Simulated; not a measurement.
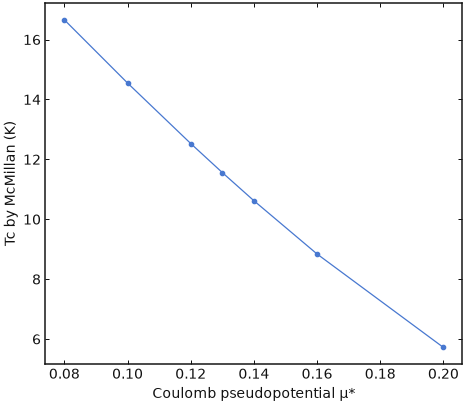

Plotted: Tc by McMillan against Coulomb pseudopotential μ* for NbB₂, space group P6/mmm (No. 191).

Starting cell:
```yaml
crystal:
  lattice:
    - [3.10774, 0.00000, 0.00000]
    - [-1.55387, 2.69138, 0.00000]
    - [0.00000, 0.00000, 3.32934]
  atoms:
    - { symbol: Nb, position: [0.00000, 0.00000, 0.00000] }
    - { symbol: B, position: [0.33333, 0.66667, 0.50000] }
    - { symbol: B, position: [0.66667, 0.33333, 0.50000] }
```

Calculation: plane-wave density functional theory, PAW datasets, Methfessel-Paxton smearing 0.2 eV: electron-phonon coupling from a displaced supercell and closed forms of the transition temperature against the Coulomb pseudopotential; spin fluctuations left out. Level: PBE, no spin polarisation.

PAW set soft_2; wave cutoff 420 eV; k mesh 12×12×10; supercell (2, 2, 2); fine mesh 24×24×20.

From this curve and the settings, what does the calculation give for the Tc by Allen–Dynes at the same points?

The Tc by Allen–Dynes falls from 17.56 K at Coulomb pseudopotential μ* 0.08 to 5.90 K at 0.20.

```tsv
Coulomb pseudopotential μ*	Tc by Allen–Dynes (K)
0.08	17.56
0.10	15.25
0.12	13.08
0.13	12.05
0.14	11.05
0.16	9.17
0.20	5.90
```

Keep in mind: not converged in the fine mesh; small supercell, couplings not converged in it.

Timing: the PBE phonon run behind this needed 5 min of wall time on 8 threads of AMD EPYC 7571, with a peak memory of 2.6 GiB. Launch command: `dft run input.yaml --threads 8 --pin off --max-ram 15360MiB --backend cpu --events-out ev --progress --plain --runs-dir out`. The host was shared, and the program was a development build.
